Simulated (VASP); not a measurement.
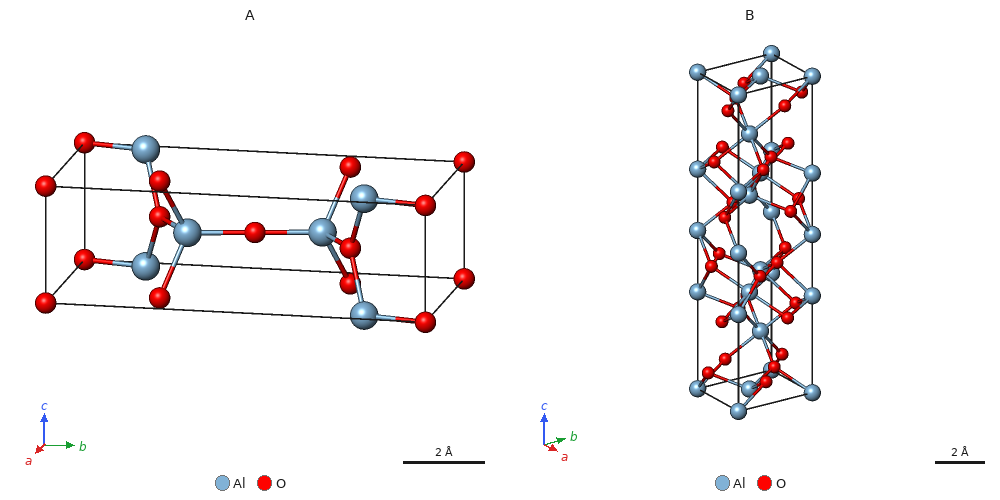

Two structures of Al₂O₃, each relaxed (cell and atoms) at zero pressure; conventional cells in solid outline, small ones repeated, each panel with its own scale. Alike in all runs: VASP 6.6.1; functional LDA; VASP's PAW LDA potentials, release 64 (Al, O); cutoff 600 eV; occupations fermi-dirac, width 0.05 eV; no spin polarisation; no spin-orbit coupling. The k meshes have like spacings.

Name the structure in each panel.

Answer. A: 10 atoms a cell on a primitive orthorhombic lattice, Pnnm; B: 30 atoms a cell on a rhombohedral (trigonal R) lattice, R-3.

Which of these is lowest in energy, and how far above it do the others lie?

Answer. B, then A (+131 meV/atom), static energies at zero smearing.

Collect the results in a table.

Answer.
| panel | space group | E − E(lowest) (meV/atom) | volume (Å³/atom) | gap (eV) |
| --- | --- | --- | --- | --- |
| B | R-3 | 0 | 8.8 | 6.16 |
| A | Pnnm | 131 | 13.2 | 3.43 |

The starts are database entries or structure types tried for this composition, and the most stable form need not be among them. Gaps are the least found on the k-mesh, which misses some points of high symmetry; where the band edges lie there, the true gap is smaller, at times by an eV.

Caveat: semilocal functionals give gaps below the measured ones.

Run times: of two timed runs behind this (LDA cell relaxation; inputs of 10 atoms), the shorter took 7.1 min of wall time and the longer 32 min, on one MPI rank of Intel Xeon 6975P-C (Granite Rapids) or Intel Xeon Platinum 8559C (Emerald Rapids). Launch command: `mpirun -np 1 vasp_std > vasp.out`. The hosts were shared, so the times are rough.
